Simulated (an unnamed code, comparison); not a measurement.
System: LaAuSb (YPtAs-type hexagonal), space group P6_3/mmc (No. 194).

Computed with the unnamed code: density functional and related methods for the ideal system with static nuclei, beside a published experiment.

- measurement temperature: 298 K

The measurement: synchrotron powder XRD, Rietveld; arc-melted and annealed at 850 C, minor impurity phases.

Settings: LDA: 420 eV, k mesh 9×9×2, own relaxed cell; PBE: 420 eV, k mesh 9×9×2, own relaxed cell; PBE+D3(BJ): 420 eV, k mesh 9×9×2, own relaxed cell; PBEsol: 420 eV, k mesh 9×9×2, own relaxed cell; r2SCAN: 500 eV, k mesh 9×9×2, own relaxed cell.

Describe the result: the lattice constant a (P6_3/mmc, standard setting) by several levels of theory beside the measured value. The cases: LDA; PBE; PBE+D3(BJ); PBEsol; r2SCAN.

The measured value is 4.63838 ± 0.00006 Å. Nearest: PBEsol. From nearest to farthest: PBEsol 4.640 (under 0.05 % off); PBE+D3(BJ) 4.663 (+0.5 %); LDA 4.601 (−0.8 %); r2SCAN 4.680 (+0.9 %); PBE 4.709 (+1.5 %) (values in Å). The measurement lies within the span of the levels: LDA falls short and PBE overshoots, the usual pattern of over- and underbinding.

| source | lattice constant (Å) |
| --- | --- |
| LDA | 4.601 |
| PBE | 4.709 |
| PBE+D3(BJ) | 4.663 |
| PBEsol | 4.640 |
| r2SCAN | 4.680 |
| measured | 4.638 |

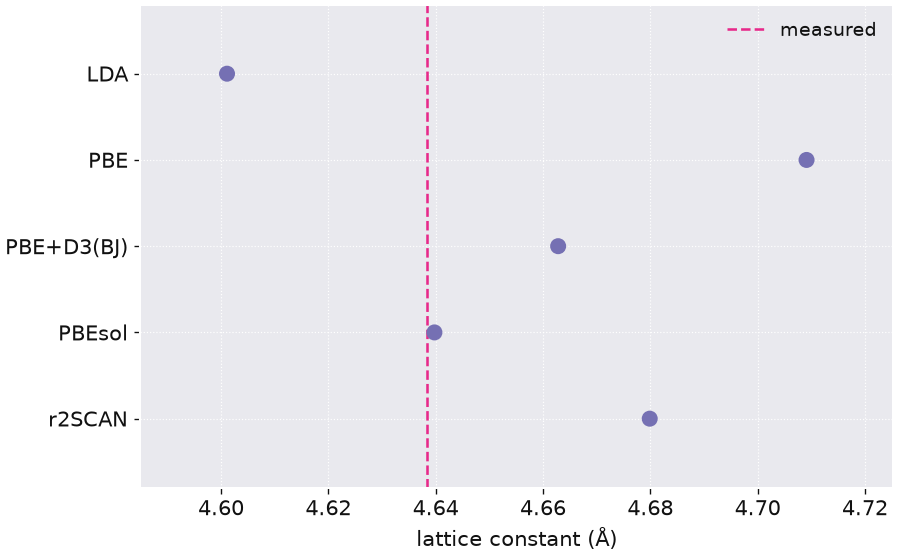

Caveats: about the measurement: powder sample contains secondary impurity phases; about the measurement and the calculation: same quantity in the same setting; measured at 298 K against static nuclei.

Notes kept with the whole set of runs made for this paper; some concern runs or levels that aren't shown here:
- Cells, moduli and phonons were computed without spin-orbit coupling.

Wall-clock times with 12 atoms in the input, where recorded: PBE single point, 4.4 s; LDA cell relaxation, 2.1 min; PBEsol cell relaxation, 2.3 min; PBE+D3(BJ) cell relaxation, 2.3 min; PBE cell relaxation, 2.5 min; r2SCAN cell relaxation, 3.3 min. They ran on 4 threads of Arm Neoverse V1. Launch command: `dft run input.yaml --threads 4 --pin off --max-ram 10240MiB --backend cpu --events-out ev --progress --plain --runs-dir out`. Each time covers all that its run computed. The hosts were shared, so the times are rough. The unnamed code was a development build.
